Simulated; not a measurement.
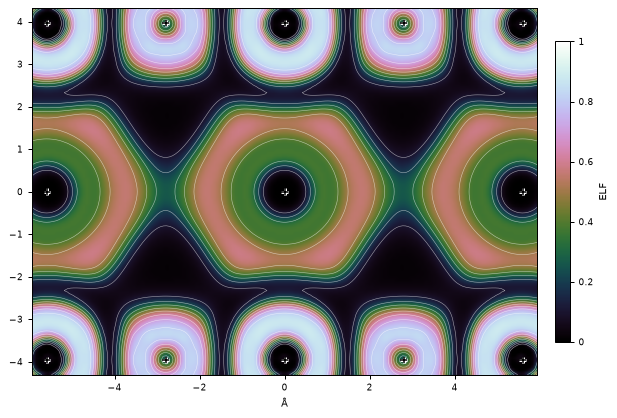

The ELF on a plane through atoms (crosses mark nuclei in the plane).

All numbers below come from an electronic-structure code, DFT r2SCAN, scalar-relativistic, plane waves, PAW.

Candidates:
A. Ba3PbO, a = 5.60 Å, b = 5.60 Å, c = 5.60 Å, α = 90.00°, β = 90.00°, γ = 90.00°. Space group Pm-3m; changed on purpose from its base cell (volume × 1.06).
B. Os, a = 2.79 Å, b = 2.79 Å, c = 4.01 Å, α = 90.00°, β = 90.00°, γ = 90.00°. Space group I4/mmm; changed on purpose from its base cell (strain +0.015 along x and y, +0.030 along z, atoms carried along); computed pressure about −34 GPa in this cell; computed without spin polarisation.

Which system is this?

Answer. Candidate A: Ba3PbO on the (11̄0) plane of the conventional cell, which holds Ba, Pb and O. Ba–O (2.80 Å): the ELF is about 0.10 at the midpoint; no shared electron pair shows on this line. Ba–Pb (3.96 Å): the ELF peaks at about 0.50 in the valence shell of Pb, 1.6 Å from its nucleus, and drops to about 0.10 between the two atoms: no shared electron pair shows on this line.

Of two timed runs behind this (r2SCAN single point), the shorter needed 20 s of wall time and the longer 35 s, on one thread of Arm Neoverse V1 or Arm Neoverse V2. The hosts were shared with other jobs. The program was a development build.
